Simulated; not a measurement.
# Band-structure calculation of ScAl3

The run: band-structure calculation of ScAl3 (4 atoms in the cell). Method and program: DFT r2SCAN, scalar-relativistic, plane waves, PAW, no spin polarisation.

The structure derives from a Materials Project entry.

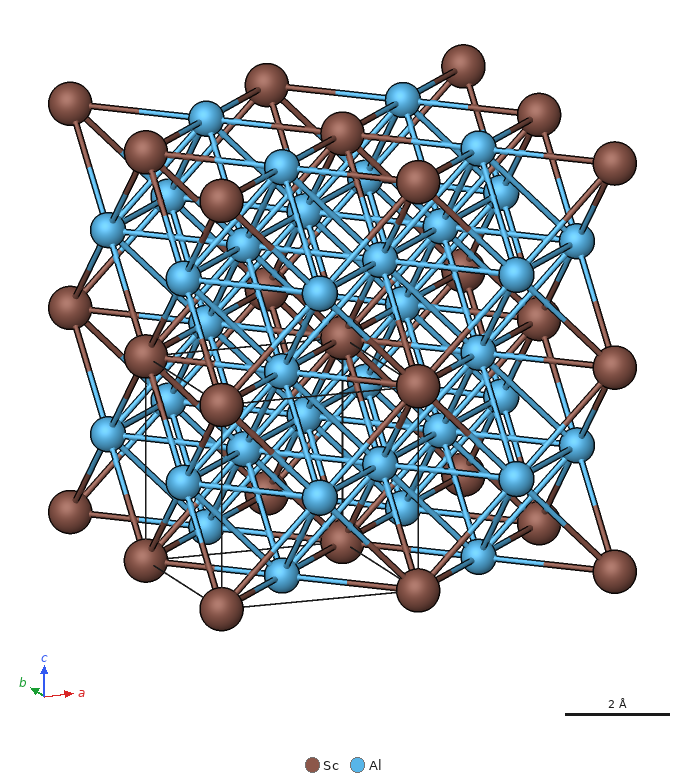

Fig. 1: The input geometry (ball-and-stick view of the cell of the calculation, repeated 2 × 2 × 2, seen slightly off an axis). Near neighbours in the crystal (not all of them lie inside the picture): Sc has 12 Al at 2.89 Å; Al has 8 Al at 2.89 Å and 4 Sc at 2.89 Å.

### Key numbers

```csv
quantity,value
outcome,converged
space group (tolerance 0.01 Å),Pm-3m (221)
electrons treated,20
free energy,−3763.7694 eV
Fermi energy,9.323 eV
gap on the k-point mesh,none (metallic)
pressure,0.00 GPa
largest force (length of the vector),under 0.001 eV/Å
hardware,"1 thread of Intel Xeon @ 2.90GHz (Ice Lake), 64 GiB of memory available, shared host"
wall time,41 s
peak memory,0.54 GiB
```

### Input file
```yaml
crystal:
  lattice:
    - [4.0855365675, 0.0, 0.0]
    - [0.0, 4.0855365675, 0.0]
    - [0.0, 0.0, 4.0855365675]
  atoms:
    - { symbol: Sc, position: [0.0, 0.0, 0.0] }
    - { symbol: Al, position: [0.5, 0.0, 0.5] }
    - { symbol: Al, position: [0.0, 0.5, 0.5] }
    - { symbol: Al, position: [0.5, 0.5, 0.0] }
basis:
  ecutwfc: 500
kpoints:
  mp_grid: { grid: [10, 10, 10] }
  band_path:
    path:
      - [[0.0, 0.0, 0.0], [0.0, 0.5, 0.0], [0.5, 0.5, 0.0], [0.0, 0.0, 0.0], [0.5, 0.5, 0.5], [0.0, 0.5, 0.0]]
      - [[0.5, 0.5, 0.5], [0.5, 0.5, 0.0]]
    npoints: 14
hamiltonian:
  xc: r2scan
scf:
  occupations: { method: gaussian, width: 0.1 }
  n_extra_bands: 10
output:
  forces: true
  stress: true
  eigenvalues: true
  populations: true
  dos: { projected: true, de: 0.02, nscf_kmesh: { grid: [15, 15, 15] } }
  bader: true
  write_density: true
  write_potential: true
  elf: true
  volumetric_format: npy
```

Launch command:
```bash
dft run input.yaml --threads 1 --pin off --max-ram 2560MiB --backend cpu --events-out ev --progress --plain --runs-dir out
```

### Output
```
scf.n_extra_bands = 10 over 10 filled bands (N_el = 20.0): the run solves 20 bands
Engine: dft, x86_64-unknown-linux-gnu
Pseudopotentials: kind: paw
Pseudopotential: Sc, paw, valence charge 11, recommended cutoff 500 eV (meta_gga), Sc.paw
Pseudopotential: Al, paw, valence charge 3, recommended cutoff 500 eV (meta_gga), Al.paw
Functional definition: r2SCAN
  parameter k0 = 0.174
  parameter k1 = 0.065
  parameter a1 = 4.9479
  exchange = r2scan_x(k0 = k0, k1 = k1, a1 = a1)
  correlation = r2scan_c
Crystal: 4 atoms, lattice volume = 68.194 Å³
Basis set: ecut = 500 eV, 1743 PW (Γ), exchange–correlation on 120×120×120 points (64 copies of the dense FFT grid, shifted against one another)
Bands: 20, of which v1, the nominal top of the filled ones, is band 10 counted from 1 (9 counted from 0)
Symmetry: 48 space group operations
Space group: Pm-3m (ITA 221), of the structure as read, at distance tolerance 4.1e-5 Å
k-points: 56 of 1000
Non-local potential: Sc, projectors of the file, l = 0: 3, l = 1: 2, l = 2: 3, l = 3: 1
Non-local potential: Al, projectors of the file, l = 0: 2, l = 1: 2, l = 2: 1
PAW form: soft (Blöchl's): semilocal exchange-correlation on the pseudo side does not see the compensation charge
PAW frozen core: Sc, regenerated for the run's functional (the file was generated under x = pbe(κ = 0.804, μ = 0.2195149727645171), c = pbe(β = 0.06672455060314922))
PAW frozen core: Al, regenerated for the run's functional (the file was generated under x = pbe(κ = 0.804, μ = 0.2195149727645171), c = pbe(β = 0.06672455060314922))
PAW one-centre angular grid: Sc, 590 points (default); XC on 160 Gauss nodes
PAW one-centre angular grid: Al, 302 points (default); XC on 160 Gauss nodes
Initial density: superposition of atomic densities (neutral atoms: chi_scale 0, normalization atom), corrected by the library's trained network
Initial wavefunctions: pseudopotential atomic-orbital guess
Functional: x = r2scan, c = r2scan; τ floored in thin density (d = 2e-4 eV/Å³)
SCF iter   1: F=—  HF=-3763.702163 eV  |F-HF|=—  |Δ(HF+E_count)|=         —  Δρ=6.20e-3  dr2=2.36e-2  dr2_τ=2.22e-2  ethr=1.77e-3  ⟨swp⟩=5.3  Hψ=6060  notcnv=0  defer=18
preconditioner: auto → Kerker (q_TF=auto, 2.224 Å⁻¹)  [metal: Δε(μ)=0.021 eV  Ē_g=8.262 eV  σ=0.100 eV  W_gap=0.12  n_scr=18 (ndim 8)  ℏωp=15.6 eV  f_vac=0.000  D(μ)=1.07/eV (n_scr^D=6)]
SCF iter   2: F=—  HF=-3763.770921 eV  |F-HF|=—  |Δ(HF+E_count)|=   6.88e-2  Δρ=3.22e-3  dr2=7.94e-3  dr2_τ=1.80e-4  ethr=1.18e-4  ⟨swp⟩=2.0  Hψ=2418  notcnv=0  defer=214
SCF iter   3: F=—  HF=-3763.769562 eV  |F-HF|=—  |Δ(HF+E_count)|=   1.36e-3  Δρ=9.18e-4  dr2=8.62e-4  dr2_τ=3.10e-5  ethr=3.97e-5  ⟨swp⟩=2.3  Hψ=1417  notcnv=0  defer=214
SCF iter   4: F=—  HF=-3763.769419 eV  |F-HF|=—  |Δ(HF+E_count)|=   1.43e-4  Δρ=1.62e-4  dr2=2.32e-5  dr2_τ=5.42e-7  ethr=4.31e-6  ⟨swp⟩=2.3  Hψ=1438  notcnv=0  defer=214
SCF iter   5: F=—  HF=-3763.769424 eV  |F-HF|=—  |Δ(HF+E_count)|=   5.26e-6  Δρ=3.14e-5  dr2=6.13e-7  dr2_τ=2.27e-8  ethr=1.16e-7  ⟨swp⟩=2.0  Hψ=1241  notcnv=0  defer=214
SCF iter   6: F=—  HF=-3763.769425 eV  |F-HF|=—  |Δ(HF+E_count)|=   1.35e-6  Δρ=1.29e-5  dr2=1.80e-7  dr2_τ=4.40e-9  ethr=5.00e-10  ⟨swp⟩=12.3  Hψ=7694  notcnv=0
SCF iter   7: F=-3763.769426 eV  HF=-3763.769426 eV  |F-HF|=5.17e-8  |Δ(HF+E_count)|=   1.76e-7  Δρ=5.16e-6  dr2=2.23e-8  dr2_τ=6.74e-10  ethr=5.00e-10  ⟨swp⟩=8.1  Hψ=5598  notcnv=0
SCF 1 converged in 7 iterations: F = -3763.769426 eV  dr2 = 2.23e-8
  greatest PAW one-centre occupation: 0.998 electrons in one spin orbital (limit 2), on the Sc atom at site 0 (counted from 0), in its partial waves of l = 1
NSCF: frozen V_eff on 86 k-points
NSCF: frozen V_eff on 120 k-points
SCF converged after 7 iterations
Free energy (F): -3763.769426 eV
Harris-Foulkes:  -3763.769426 eV  (|F-HF|=5.17e-8)
Internal energy: -3763.764168 eV  (E = F + TS)
E sigma→0 (E₀):  -3763.766797 eV
Entropy (-TS):   -0.005258 eV (-1.314 meV/atom)
Fermi energy:    9.323330 eV
--- Per-component energies (eV) ---
  E_band       = -138.109468
  E_kinetic    = 334.034135
  E_local      = -1001.543262  (includes V_loc(G=0)·N_el)
  E_nonlocal   = 111.693282
  E_hartree    = 387.587527
  E_xc         = -212.062099
  E_vxc        = -237.126826  (∫ρ·V_xc dr)
  E_paw        = -2384.348711  (= ΣΔE_a)
  E_vpaw       = -133.156791  (= ΣTr[D̂ρ^β])
  E_aug_tail   = 0.000002  (compensation charges beyond the density's cutoff)
  E_vtau       = 12.813142  (kinetic-family band-sum trace: ∫τ·v_τ [+ j·A + Jᵃ·Aᵃ] dr)
  E_ewald      = -998.706226
  E_core_change = -0.418816  (= ΣΔE_core)
  E_smearing   = -0.005258  (= −TS)
  E_closure    = -0.000000  (closes the sum)
  Σ components = -3763.769426   (vs F -3763.769426, Δ=0.00e0)
--- Forces (eV/Å), atoms counted from 1 ---
  atom   1  Sc     0.00000000    -0.00000000    -0.00000000
  atom   2  Al     0.00000000    -0.00000000     0.00000000
  atom   3  Al     0.00000000     0.00000000     0.00000000
  atom   4  Al     0.00000000     0.00000000     0.00000000
  max |Σ_I F_I| component: 2.35e-30 eV/Å
--- Stress (GPa, compression-positive) ---
       -0.000290       0.000000       0.000000
       -0.000000      -0.000290       0.000000
        0.000000       0.000000      -0.000290
  P = ⅓ Tr σ = -0.0003 GPa (-0.003 kbar)
--- Band table (eV; the first three rows and the last of 56) ---
  k-point 0: bands = ["-41.7985", "-19.5190", "-19.5190", "-19.5190", "-1.3394", "6.5968", "6.5968", "7.2897", "7.2897", "7.2897", "10.6317", "10.7244", "10.7244", "10.7244", "14.5988", "14.5988", "14.9186", "14.9186", "14.9186", "17.9796"]
  k-point 1: bands = ["-41.7983", "-19.5224", "-19.5187", "-19.5187", "-1.2419", "5.7065", "6.6707", "7.3066", "7.3066", "7.9273", "10.6566", "10.6566", "10.7564", "11.0317", "13.7027", "14.7080", "14.9935", "14.9935", "15.5943", "17.0325"]
  k-point 2: bands = ["-41.7980", "-19.5312", "-19.5181", "-19.5181", "-0.9525", "4.4645", "6.8848", "7.3501", "7.3501", "8.6265", "10.5081", "10.5081", "10.8431", "11.8819", "12.6094", "14.8421", "14.8421", "15.1117", "16.1077", "16.6858"]
  k-point 55: bands = ["-41.7945", "-19.5445", "-19.5445", "-19.5445", "4.3041", "4.3041", "4.3041", "4.4736", "6.0241", "6.0241", "6.0241", "10.3869", "12.2005", "12.2005", "13.6509", "13.6509", "13.6509", "20.9883", "20.9883", "20.9883"]
--- Löwdin populations: 4 sites ---
  site symbol       q [e]
     0     Sc     10.5295
     1     Al      3.1144
     2     Al      3.1144
     3     Al      3.1144
  spilling = 0.006365 (of n_electrons = 20.000000)
--- Bader charges: 4 sites ---
  site symbol  charge [e]  shift [e]
     0     Sc      1.2621     0.0000
     1     Al     -0.4207     0.0000
     2     Al     -0.4207     0.0000
     3     Al     -0.4207     0.0000
  estimated error of the sums over rays = 2.3e-4 e
```

### File populations.tsv
```
# site	symbol	l	j	q
# orbitals = lowdin
# n_electrons = 20.000000
# spilling = 0.006365
0	Sc	0_3S	-	1.916487
0	Sc	0_4S	-	0.350529
0	Sc	1_3P	-	5.980675
0	Sc	2_3D	-	2.281843
1	Al	0_3S	-	0.858596
1	Al	1_3P	-	2.255795
2	Al	0_3S	-	0.858596
2	Al	1_3P	-	2.255795
3	Al	0_3S	-	0.858596
3	Al	1_3P	-	2.255795
```

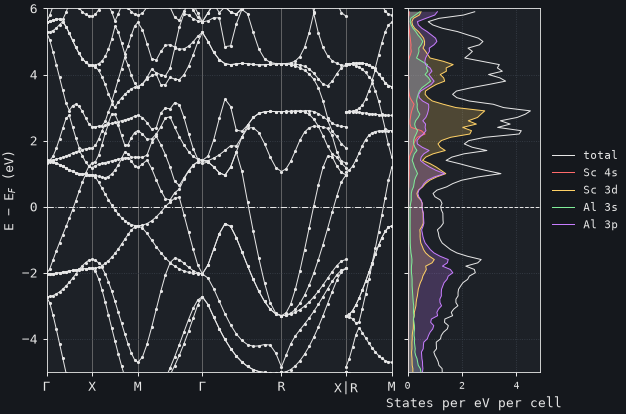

Fig. 2: Band structure along Γ–X–M–Γ–R–X|R–M and density of states (projected on Löwdin-orthogonalised atomic shells), with energies from the Fermi level. Bands cross the Fermi level: a metal at this level of theory.

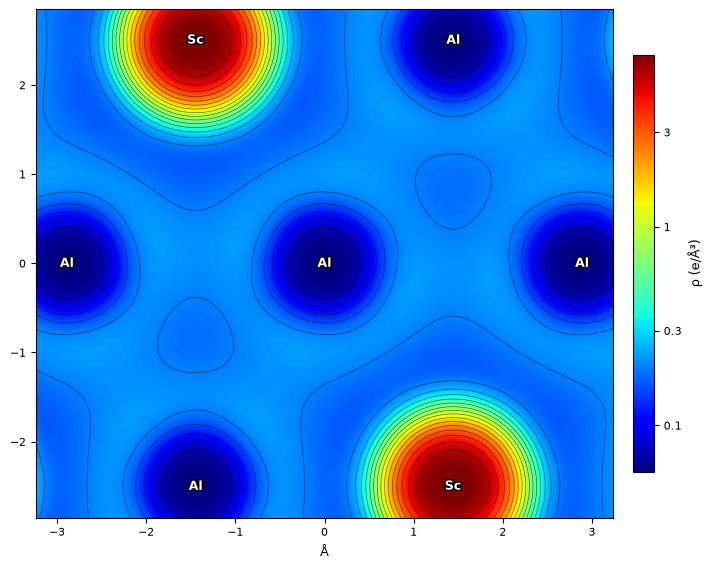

Fig. 3: Valence pseudo-density on the (111) plane of the conventional cell. The section cuts through Sc and Al sites. Sc–Al (2.89 Å): ρ is about 0.17 e/Å³ halfway. Al–Al (2.89 Å): ρ is about 0.21 e/Å³ halfway. Away from the nuclei the density in this plane falls to 0.16 e/Å³ at its lowest. The plotted fields are those of the smooth pseudo-waves, so they aren't physical inside the PAW spheres.

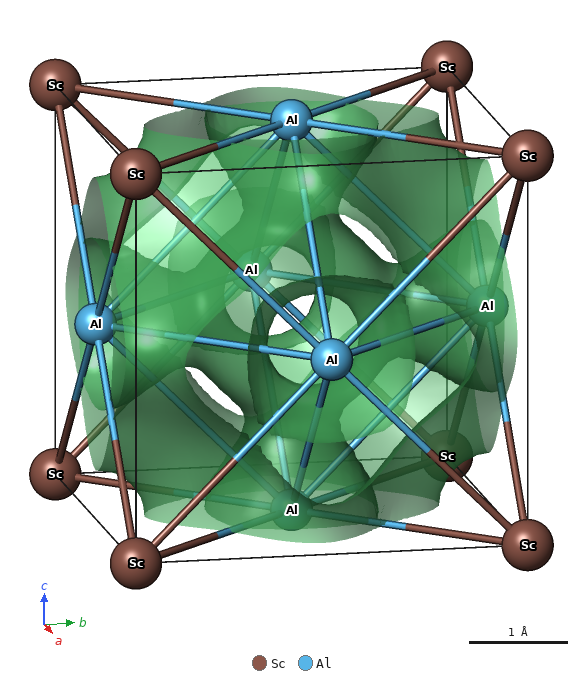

Fig. 4: Isosurface of the electron localisation function at 0.55 (green), seen slightly off an axis. Core shells and regions of very low density are left out. Sticks mark near contacts. The outline is the cell set on symmetry axes. Values along some short contacts: Sc–Al (2.89 Å): the ELF is about 0.30 at the midpoint; no localised pair between them. Al–Al (2.89 Å): the ELF peaks at about 0.70 between the atoms.
